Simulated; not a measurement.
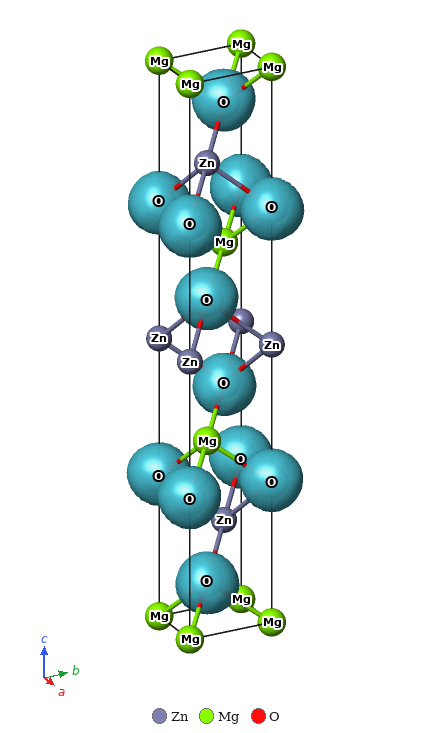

MgZnO2. Isosurface of the ELF at 0.75 (cyan), seen slightly off an axis. Core shells and regions of very low density are left out. Sticks mark near contacts.

Space group R-3m; a structure from a database of computed crystals, not necessarily the ambient phase; computed pressure about 10 GPa in this cell.

Theory: Kohn-Sham DFT of a periodic cell, PBE, built-in PAW.

Q: Where are the electrons localised?

A: The surface consists of six regions wrapped around O (the valence shell of each), counted in one cell of 12 atoms. Any copies at cell faces, edges or corners count once. Profiles from the grid: Mg–O (2.08 Å): the ELF peaks at about 0.85 in the valence shell of O, 0.6 Å from its nucleus, and is about 0.30 at the midpoint (an ionic contact with no shared pair). Zn–O (2.13 Å): the ELF peaks at about 0.80 in the valence shell of O, 0.6 Å from its nucleus, and is about 0.20 at the midpoint: no shared electron pair shows on this line.

Q: Does the calculation give a band gap?

A: It is gapped, with a Kohn–Sham gap of 2.8 eV on the k-point mesh (the band edges may lie off the mesh, which would make the gap smaller).

The PBE single point behind this (4 atoms in its input) took 2.8 s on 2 threads of Arm Neoverse V2, with a peak memory of 0.37 GiB. Launch command: `dft run input.yaml --threads 2 --pin off --max-ram 5120MiB --backend cpu --events-out ev --progress --plain --runs-dir out`. The host was shared, so the time is rough. The program was a development build.
